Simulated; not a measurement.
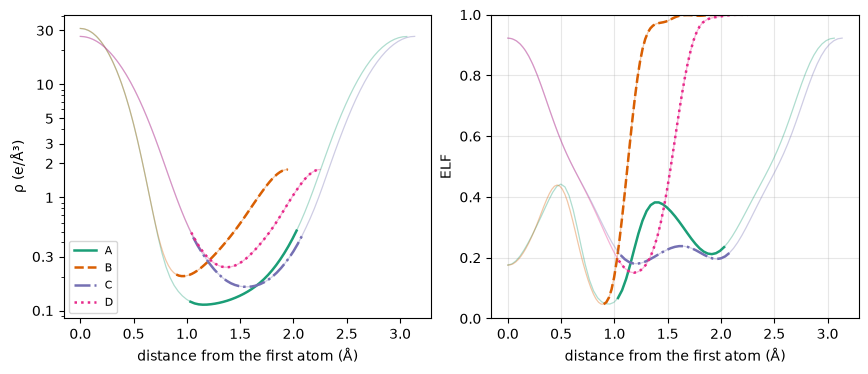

*Mg4Cd4H. Valence pseudo-density and electron localisation function along straight lines between neighbouring atoms. Thin, pale parts lie inside the atomic spheres.*

Space group Pmm2; a cell that goes back to a database of computed crystals (as listed there, or changed since), not necessarily the ambient phase; computed without spin polarisation.

Method: DFT PBE, scalar-relativistic, plane waves, PAW.

In a PAW calculation such maps are meaningful between the atoms, not at the nuclei.

Question: Which curve belongs to which contact (Cd–Cd, Cd–H, Mg–Cd and Mg–H)? The first atom named is at distance zero.

Answer: Curve A: Mg–Cd (3.06 Å): the density is about 0.14 e/Å³ at the midpoint, with its minimum of 0.11 e/Å³ about 1.1 Å from Mg; the ELF is about 0.35 at the midpoint. Curve B: Mg–H (1.95 Å): ρ is about 0.2 e/Å³ halfway; the ELF climbs to about 1 towards the hydrogen. Curve C: Cd–Cd (3.14 Å): ρ at the midpoint is about 0.16 e/Å³; the ELF is about 0.25 at the midpoint: no shared electron pair shows on this line. Curve D: Cd–H (2.25 Å): ρ is about 0.36 e/Å³ halfway; the ELF climbs to about 1 towards the hydrogen.

Cost: the PBE cell relaxation behind this (9 atoms in its input) took 2.4 min of wall time on 2 threads of Arm Neoverse V2, with a peak memory of 0.94 GiB. Command: `dft run input.yaml --threads 2 --pin off --max-ram 5120MiB --backend cpu --events-out ev --progress --plain --runs-dir out`. The host was shared with other jobs. The program was a development build.
